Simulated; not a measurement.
Al2Cu: several calculations on one system

### Vibrations

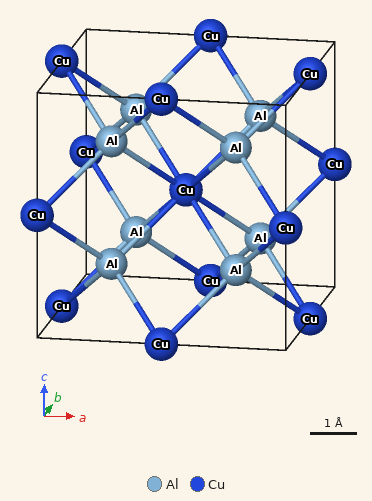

Phonons of a crystal of Al2Cu relaxed at 11 GPa, space group Fm-3m (No. 225), at the zone centre. The picture is a ball-and-stick view of the conventional cell (4 times the calculation's cell), seen slightly off an axis. Lengths and directions refer to the drawn axes.

Level of theory: DFT PBE, scalar-relativistic, plane waves, PAW.

The input:
```yaml
crystal:
  lattice:
    - [-1.9827053729, 1.9827053729, 2.8039688285]
    - [1.9827053729, -1.9827053729, 2.8039688285]
    - [1.9827053729, 1.9827053729, -2.8039688285]
  atoms:
    - { symbol: Al, position: [0.75, 0.25, 0.5] }
    - { symbol: Al, position: [0.25, 0.75, 0.5] }
    - { symbol: Cu, position: [0.5, 0.5, 0.0] }
basis:
  ecutwfc: 420
kpoints:
  mp_grid: { grid: [16, 16, 16] }
hamiltonian:
  xc: pbe
scf:
  occupations: { method: fermi_dirac, width: 0.15 }
output:
  eigenvalues: true
phonons:
  method: dfpt
  eigenvectors: true
```

Command:
```bash
dft run input.yaml --threads 1 --pin off --max-ram 3072MiB --backend cpu --events-out ev --progress --plain --runs-dir out
```

The frequencies depend somewhat on the k-mesh and the smearing.

Q: Which optical modes does it have, at what frequencies, and is it stable there?

A: The calculation's cell holds 3 atoms, so there are 6 optical modes, in 2 levels. The optical modes span T₁u + T₂g. No level is unstable.

| level | symmetry | frequency (cm⁻¹) | activity |
| --- | --- | --- | --- |
| 1 | T₁u | 300 | infrared-active |
| 2 | T₂g | 325 | Raman-active |

In this calculation the crystal has no gap, so free carriers would screen its infrared response.

The displacement patterns (one member of each degenerate set):

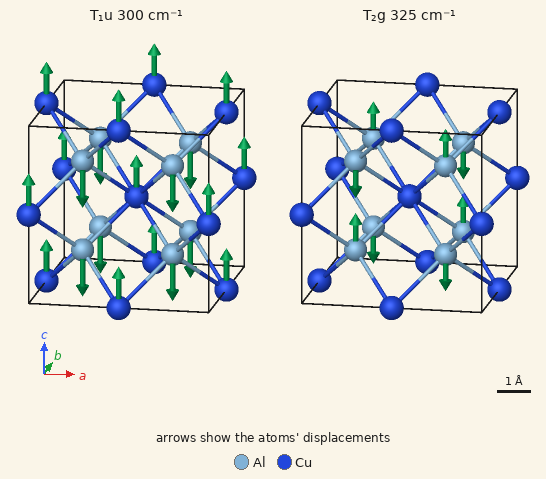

### Vibrations

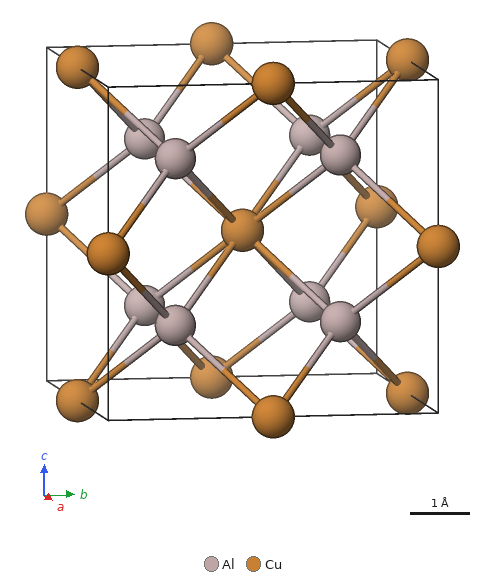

Phonons of a crystal of Al$_{2}$Cu at 0.98 times its rest volume, at the zone centre. Style: ball-and-stick. Shown: the conventional cell (4 times the calculation's cell), slightly off an axis. Lengths and directions refer to the drawn axes.

Method: DFT PBE, scalar-relativistic, plane waves, PAW.

Input file:
```yaml
crystal:
  lattice:
    - [-2.0315516863, 2.0315516863, 2.8730479474]
    - [2.0315516863, -2.0315516863, 2.8730479474]
    - [2.0315516863, 2.0315516863, -2.8730479474]
  atoms:
    - { symbol: Al, position: [0.75, 0.25, 0.5] }
    - { symbol: Al, position: [0.25, 0.75, 0.5] }
    - { symbol: Cu, position: [0.5, 0.5, 0.0] }
basis:
  ecutwfc: 420
kpoints:
  mp_grid: { grid: [14, 14, 14] }
hamiltonian:
  xc: pbe
scf:
  occupations: { method: fermi_dirac, width: 0.15 }
output:
  eigenvalues: true
phonons:
  method: dfpt
  eigenvectors: true
```

Command:
```bash
dft run input.yaml --threads 1 --pin off --max-ram 3072MiB --backend cpu --events-out ev --progress --plain --runs-dir out
```

The frequencies depend somewhat on the k-mesh and the smearing.

Question: List the optical modes.

Answer: The calculation's cell holds 3 atoms, so there are 6 optical modes, in 2 levels. The optical modes span T₁u + T₂g. No level is unstable.

| level | symmetry | frequency (cm⁻¹) | activity |
| --- | --- | --- | --- |
| 1 | T₁u | 265 | infrared-active |
| 2 | T₂g | 284 | Raman-active |

In this calculation the crystal has no gap, so free carriers would screen its infrared response.

The modes drawn as arrows (one member of each degenerate set):

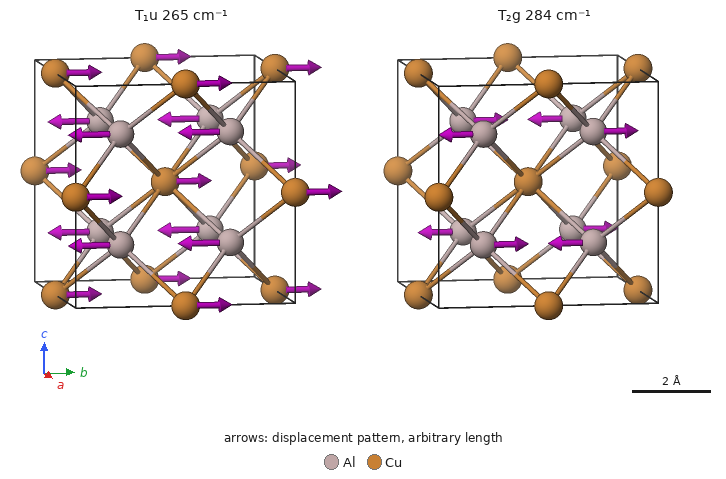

### Softest mode

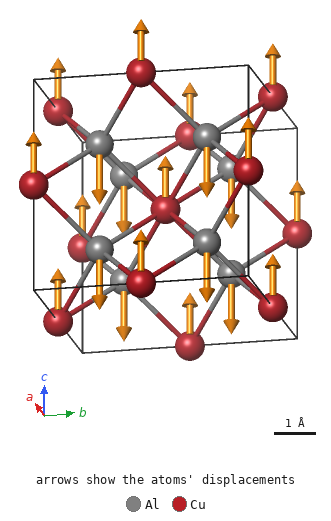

The lowest optical mode of solid Al2Cu relaxed at 22 GPa, space group Fm-3m (No. 225), at the zone centre. Displacements are drawn as orange arrows; their common scale and sign are arbitrary. Style: ball-and-stick. Shown: the conventional cell (4 times the calculation's cell), from a free direction. Lengths and directions refer to the drawn axes.

Level of theory: DFT PBE, scalar-relativistic, plane waves, PAW. Settings: plane-wave cutoff 420 eV; k-point mesh 16 × 16 × 16; occupations fermi dirac; smearing width 0.15 eV; target pressure 22 GPa; no spin polarisation.

The frequencies depend somewhat on the k-mesh and the smearing.

Is the structure stable against all modes at this point?

Answer. Yes: this softest mode has a real frequency, and so have all others here. That speaks for this wave vector alone: the rest of the zone isn't judged here. This is the T₁u mode (triply degenerate; one member of the set is drawn) at 10.0 THz, the lowest optical level, infrared-active by symmetry. The Al sublattice moves against the Cu sublattice, along c; the kinetic energy is shared as Al 54 %, Cu 46 %. In this calculation the crystal has no gap, so free carriers would screen its infrared response.

### Softest mode

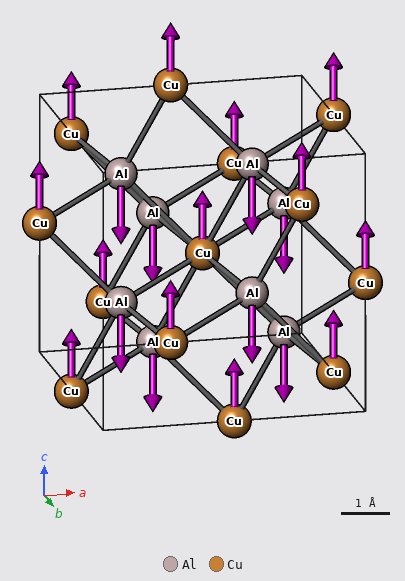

The lowest optical mode of solid Al2Cu relaxed at 5 GPa, space group Fm-3m (No. 225), at the zone centre. The purple arrows are the displacements of the atoms (eigenvector over the root of the mass), of arbitrary overall length and sign. Style: ball-and-stick. Shown: the conventional cell (4 times the calculation's cell), from a free direction. Lengths and directions refer to the drawn axes.

Theory: DFT PBE, scalar-relativistic, plane waves, PAW. Set-up: plane-wave cutoff 420 eV; k-point mesh 14 × 14 × 14; occupations fermi dirac; smearing width 0.15 eV; target pressure 5 GPa; no spin polarisation.

The frequencies depend somewhat on the k-mesh and the smearing.

> Is this crystal at a minimum with respect to the drawn distortion?

Yes: this softest mode has a real frequency, and so have all others here. That speaks for this wave vector alone: the rest of the zone isn't judged here. This is the T₁u mode (triply degenerate; one member of the set is drawn) at 34.4 meV, the lowest optical level, infrared-active by symmetry. The Al sublattice moves against the Cu sublattice, along c; the kinetic energy is shared as Al 54 %, Cu 46 %. In this calculation the crystal has no gap, so free carriers would screen its infrared response.

Run times: 4 timed runs behind this (PBE phonon) needed 43 to 74 s of wall time each, on one thread of AMD EPYC 7R43 (Zen 3). The hosts were shared with other jobs. The program was a development build.
